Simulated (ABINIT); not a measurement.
**Phonon calculation of CeTe (part 1 of 3)**

CeTe (2 atoms in the cell), computed with Kohn-Sham DFT of a periodic cell, LDA, DFT+U, JTH PAW LDA v2.0, spin-polarised (ABINIT 10.8.3).

The structure derives from a Materials Project entry.

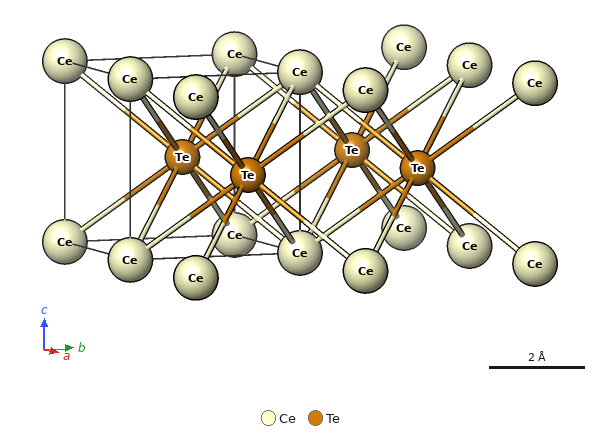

*The input geometry (ball-and-stick view of the cell of the calculation, repeated 2 × 2 × 1, seen slightly off an axis). An atom can appear more than once, as a periodic image.*

Near neighbours in the periodic cell (some may lie outside the picture): Ce has 8 Te at 3.34 Å; Te has 8 Ce at 3.34 Å.

Key numbers

- outcome: converged
- space group (tolerance 0.01 Å): Pm-3m (221)
- electrons treated: 18
- free energy: −1305.4860 eV
- Fermi energy: 1.928 eV
- net moment of the cell: 1.00 μB
- pressure: −1.74 GPa
- largest force (length of the vector): under 0.001 eV/Å
- hardware: 1 thread of Arm Neoverse V1, 112 GiB of memory available, shared host
- wall time: 2.5 min
- peak memory: 0.35 GiB

Points of doubt noted for this run: k mesh coarse for metal response. DFT+U on an f shell has many self-consistent states, and spin–orbit coupling is left out here.

The input
```
# Datasets
ndtset 2

# Pseudopotentials
pp_dirpath "./"
pseudos "Ce.LDA_PW-JTH.xml, Te.LDA_PW-JTH.xml"

# Structure
acell 3*1.0 Angstrom
rprim
     3.8609390000     0.0000000000     0.0000000000
     0.0000000000     3.8609390000     0.0000000000
     0.0000000000     0.0000000000     3.8609390000
ntypat 2
znucl 58 52
natom 2
typat 1 2
xred
            0.0            0.0            0.0
            1/2            1/2            1/2

# Plane-wave basis
ecut 15.0
pawecutdg 30.0

# k points
ngkpt 6 6 6
nshiftk 1
shiftk 0.5 0.5 0.5

# Exchange and correlation
ixc 7

# Bands and occupations
nband 21
occopt 3
tsmear 0.00183747

# Spin
nsppol 2
spinat
     0.0000000000     0.0000000000     1.0000000000
     0.0000000000     0.0000000000     0.0000000000

# DFT+U
usepawu 4
lpawu 3 -1
upawu 4.0 0.0 eV
jpawu 0.0 0.0 eV
dmatpuopt 1

# SCF cycle
nstep 80

# Output
prteig 0
prtebands 0
prtwf 0
prtden 0
prtpot 0

# Dataset 1: ground state
kptopt1 1
tolvrs1 1.0e-11
prtwf1 1
tolwfr1 1.0e-14
nbdbuf1 4
nline1 6

# Dataset 2: response at q = 0 to atomic displacements
rfphon2 1
rfatpol2 1 2
rfdir2 1 1 1
getwfk2 1
kptopt2 2
nqpt2 1
qpt2 0.0 0.0 0.0
tolvrs2 1.0e-8
```

File mrgddb.in
```
merged_DDB
CeTe
2
runo_DS1_DDB
runo_DS2_DDB
```

File anaddb.abi
```
ddb_filepath "merged_DDB"
output_file "anaddb.abo"
outdata_prefix "ana"
asr 2
chneut 0
dipdip 0
dieflag 0
enunit 0
eivec 1
nph1l 1
qph1l 0.0 0.0 0.0 1.0
```

Launched with:
```bash
abinit run.abi > log 2>&1
mrgddb < mrgddb.in > mrgddb.log 2>&1
anaddb anaddb.abi > anaddb.log 2>&1
```

What the program printed
```
.Version 10.8.3 of ABINIT
 DATASET    1 : space group Pm -3 m (#221); Bravais cP (primitive cubic)
================================================================================
 Values of the parameters that define the memory need for DATASET  1.
     intxc =       0    ionmov =       0      iscf =      17    lmnmax =      32
     lnmax =       8     mgfft =      27  mpssoang =       4    mqgrid =    3001
     natom =       2  nloc_mem =       2    nspden =       2   nspinor =       1
    nsppol =       2      nsym =      48    n1xccc =       1    ntypat =       2
    occopt =       3   xclevel =       1
       mpw =        1088          nfft =       19683          nkpt =          10
 PAW method is used; the additional fine FFT grid is defined by:
   mgfftf=        36    nfftf =     46656
================================================================================
================================================================================

 DATASET    2 : space group Pm -3 m (#221); Bravais cP (primitive cubic)
================================================================================
 Values of the parameters that define the memory need for DATASET  2 (RF).
     intxc =       0      iscf =       7    lmnmax =      32     lnmax =       8
     mgfft =      27  mpssoang =       4    mqgrid =    3001     natom =       2
  nloc_mem =       2    nspden =       2   nspinor =       1    nsppol =       2
      nsym =      48    n1xccc =       1    ntypat =       2    occopt =       3
   xclevel =       1
      nfft =       19683          nkpt =         108
================================================================================
================================================================================

--------------------------------------------------------------------------------
------------- Echo of variables that govern the present computation ------------
--------------------------------------------------------------------------------
 -outvars: echo values of preprocessed input variables --------
            acell      1.8897261259E+00  1.8897261259E+00  1.8897261259E+00 Bohr
              amu      1.40115000E+02  1.27600000E+02
        dmatpuopt           1
             ecut      1.50000000E+01 Hartree
           getwfk1          0
           getwfk2          1
             iscf1         17
             iscf2          7
              ixc           7
           jdtset        1    2
                       outvar_i_n : Printing only first  50 k-points.
           kptopt1          1
           kptopt2          2
         kptrlatt        6    0    0      0    6    0      0    0    6
          kptrlen      4.37767038E+01
            lpawu           3      -1
            natom           2
            nband1         21
            nband2         21
           nbdbuf1          4
           nbdbuf2          2
           ndtset           2
            ngfft          27      27      27
          ngfftdg          36      36      36
             nkpt1         10
             nkpt2        108
            nline1          6
            nline2          4
             nqpt1          0
             nqpt2          1
           nspden           2
           nsppol           2
            nstep          80
             nsym          48
           ntypat           2
                       prtocc : prtvol=0, do not print more k-points.
                       1.000000  1.000000  1.000000  1.000000  1.000000  1.000000
                       1.000000  1.000000  1.000000  0.000000  0.000000  0.000000
                       0.000000  0.000000  0.000000  0.000000  0.000000  0.000000
                       0.000000  0.000000  0.000000
                       1.000000  1.000000  1.000000  1.000000  1.000000  1.000000
                       1.000000  1.000000  1.000000  0.000000  0.000000  0.000000
                       0.000000  0.000000  0.000000  0.000000  0.000000  0.000000
                       0.000000  0.000000  0.000000
                       1.000000  1.000000  1.000000  1.000000  1.000000  1.000000
                       1.000000  1.000000  1.000000  0.000000  0.000000  0.000000
                       0.000000  0.000000  0.000000  0.000000  0.000000  0.000000
                       0.000000  0.000000  0.000000
                       1.000000  1.000000  1.000000  1.000000  1.000000  1.000000
                       1.000000  1.000000  1.000000  0.000000  0.000000  0.000000
                       0.000000  0.000000  0.000000  0.000000  0.000000  0.000000
                       0.000000  0.000000  0.000000
                       1.000000  1.000000  1.000000  1.000000  1.000000  1.000000
                       1.000000  1.000000  1.000000  0.000000  0.000000  0.000000
                       0.000000  0.000000  0.000000  0.000000  0.000000  0.000000
                       0.000000  0.000000  0.000000
                       1.000000  1.000000  1.000000  1.000000  1.000000  1.000000
                       1.000000  1.000000  1.000000  0.000000  0.000000  0.000000
                       0.000000  0.000000  0.000000  0.000000  0.000000  0.000000
                       0.000000  0.000000  0.000000
                       1.000000  1.000000  1.000000  1.000000  1.000000  1.000000
                       1.000000  1.000000  1.000000  0.000000  0.000000  0.000000
                       0.000000  0.000000  0.000000  0.000000  0.000000  0.000000
                       0.000000  0.000000  0.000000
                       1.000000  1.000000  1.000000  1.000000  1.000000  1.000000
                       1.000000  1.000000  1.000000  0.000000  0.000000  0.000000
                       0.000000  0.000000  0.000000  0.000000  0.000000  0.000000
                       0.000000  0.000000  0.000000
                       1.000000  1.000000  1.000000  1.000000  1.000000  1.000000
                       1.000000  1.000000  1.000000  0.000000  0.000000  0.000000
                       0.000000  0.000000  0.000000  0.000000  0.000000  0.000000
                       0.000000  0.000000  0.000000
                       1.000000  1.000000  1.000000  1.000000  1.000000  1.000000
                       1.000000  1.000000  1.000000  0.000000  0.000000  0.000000
                       0.000000  0.000000  0.000000  0.000000  0.000000  0.000000
                       0.000000  0.000000  0.000000
                       1.000000  1.000000  1.000000  1.000000  1.000000  1.000000
                       1.000000  1.000000  1.000000  0.000000  0.000000  0.000000
                       0.000000  0.000000  0.000000  0.000000  0.000000  0.000000
                       0.000000  0.000000  0.000000
                       1.000000  1.000000  1.000000  1.000000  1.000000  1.000000
                       1.000000  1.000000  1.000000  0.000000  0.000000  0.000000
                       0.000000  0.000000  0.000000  0.000000  0.000000  0.000000
                       0.000000  0.000000  0.000000
                       1.000000  1.000000  1.000000  1.000000  1.000000  1.000000
                       1.000000  1.000000  1.000000  0.000000  0.000000  0.000000
                       0.000000  0.000000  0.000000  0.000000  0.000000  0.000000
                       0.000000  0.000000  0.000000
                       1.000000  1.000000  1.000000  1.000000  1.000000  1.000000
                       1.000000  1.000000  1.000000  0.000000  0.000000  0.000000
                       0.000000  0.000000  0.000000  0.000000  0.000000  0.000000
                       0.000000  0.000000  0.000000
                       1.000000  1.000000  1.000000  1.000000  1.000000  1.000000
                       1.000000  1.000000  1.000000  0.000000  0.000000  0.000000
                       0.000000  0.000000  0.000000  0.000000  0.000000  0.000000
                       0.000000  0.000000  0.000000
                       1.000000  1.000000  1.000000  1.000000  1.000000  1.000000
                       1.000000  1.000000  1.000000  0.000000  0.000000  0.000000
                       0.000000  0.000000  0.000000  0.000000  0.000000  0.000000
                       0.000000  0.000000  0.000000
                       1.000000  1.000000  1.000000  1.000000  1.000000  1.000000
                       1.000000  1.000000  1.000000  0.000000  0.000000  0.000000
                       0.000000  0.000000  0.000000  0.000000  0.000000  0.000000
                       0.000000  0.000000  0.000000
                       1.000000  1.000000  1.000000  1.000000  1.000000  1.000000
                       1.000000  1.000000  1.000000  0.000000  0.000000  0.000000
                       0.000000  0.000000  0.000000  0.000000  0.000000  0.000000
                       0.000000  0.000000  0.000000
                       1.000000  1.000000  1.000000  1.000000  1.000000  1.000000
                       1.000000  1.000000  1.000000  0.000000  0.000000  0.000000
                       0.000000  0.000000  0.000000  0.000000  0.000000  0.000000
                       0.000000  0.000000  0.000000
                       1.000000  1.000000  1.000000  1.000000  1.000000  1.000000
                       1.000000  1.000000  1.000000  0.000000  0.000000  0.000000
                       0.000000  0.000000  0.000000  0.000000  0.000000  0.000000
                       0.000000  0.000000  0.000000
                       1.000000  1.000000  1.000000  1.000000  1.000000  1.000000
                       1.000000  1.000000  1.000000  0.000000  0.000000  0.000000
                       0.000000  0.000000  0.000000  0.000000  0.000000  0.000000
                       0.000000  0.000000  0.000000
                       1.000000  1.000000  1.000000  1.000000  1.000000  1.000000
                       1.000000  1.000000  1.000000  0.000000  0.000000  0.000000
                       0.000000  0.000000  0.000000  0.000000  0.000000  0.000000
                       0.000000  0.000000  0.000000
                       1.000000  1.000000  1.000000  1.000000  1.000000  1.000000
                       1.000000  1.000000  1.000000  0.000000  0.000000  0.000000
                       0.000000  0.000000  0.000000  0.000000  0.000000  0.000000
                       0.000000  0.000000  0.000000
                       1.000000  1.000000  1.000000  1.000000  1.000000  1.000000
                       1.000000  1.000000  1.000000  0.000000  0.000000  0.000000
                       0.000000  0.000000  0.000000  0.000000  0.000000  0.000000
                       0.000000  0.000000  0.000000
                       1.000000  1.000000  1.000000  1.000000  1.000000  1.000000
                       1.000000  1.000000  1.000000  0.000000  0.000000  0.000000
                       0.000000  0.000000  0.000000  0.000000  0.000000  0.000000
                       0.000000  0.000000  0.000000
                       1.000000  1.000000  1.000000  1.000000  1.000000  1.000000
                       1.000000  1.000000  1.000000  0.000000  0.000000  0.000000
                       0.000000  0.000000  0.000000  0.000000  0.000000  0.000000
                       0.000000  0.000000  0.000000
                       1.000000  1.000000  1.000000  1.000000  1.000000  1.000000
                       1.000000  1.000000  1.000000  0.000000  0.000000  0.000000
                       0.000000  0.000000  0.000000  0.000000  0.000000  0.000000
                       0.000000  0.000000  0.000000
                       1.000000  1.000000  1.000000  1.000000  1.000000  1.000000
                       1.000000  1.000000  1.000000  0.000000  0.000000  0.000000
                       0.000000  0.000000  0.000000  0.000000  0.000000  0.000000
                       0.000000  0.000000  0.000000
                       1.000000  1.000000  1.000000  1.000000  1.000000  1.000000
                       1.000000  1.000000  1.000000  0.000000  0.000000  0.000000
                       0.000000  0.000000  0.000000  0.000000  0.000000  0.000000
                       0.000000  0.000000  0.000000
                       1.000000  1.000000  1.000000  1.000000  1.000000  1.000000
                       1.000000  1.000000  1.000000  0.000000  0.000000  0.000000
                       0.000000  0.000000  0.000000  0.000000  0.000000  0.000000
                       0.000000  0.000000  0.000000
                       1.000000  1.000000  1.000000  1.000000  1.000000  1.000000
                       1.000000  1.000000  1.000000  0.000000  0.000000  0.000000
                       0.000000  0.000000  0.000000  0.000000  0.000000  0.000000
                       0.000000  0.000000  0.000000
                       1.000000  1.000000  1.000000  1.000000  1.000000  1.000000
                       1.000000  1.000000  1.000000  0.000000  0.000000  0.000000
                       0.000000  0.000000  0.000000  0.000000  0.000000  0.000000
                       0.000000  0.000000  0.000000
                       1.000000  1.000000  1.000000  1.000000  1.000000  1.000000
                       1.000000  1.000000  1.000000  0.000000  0.000000  0.000000
                       0.000000  0.000000  0.000000  0.000000  0.000000  0.000000
                       0.000000  0.000000  0.000000
                       1.000000  1.000000  1.000000  1.000000  1.000000  1.000000
                       1.000000  1.000000  1.000000  0.000000  0.000000  0.000000
                       0.000000  0.000000  0.000000  0.000000  0.000000  0.000000
                       0.000000  0.000000  0.000000
                       1.000000  1.000000  1.000000  1.000000  1.000000  1.000000
                       1.000000  1.000000  1.000000  0.000000  0.000000  0.000000
                       0.000000  0.000000  0.000000  0.000000  0.000000  0.000000
                       0.000000  0.000000  0.000000
                       1.000000  1.000000  1.000000  1.000000  1.000000  1.000000
```
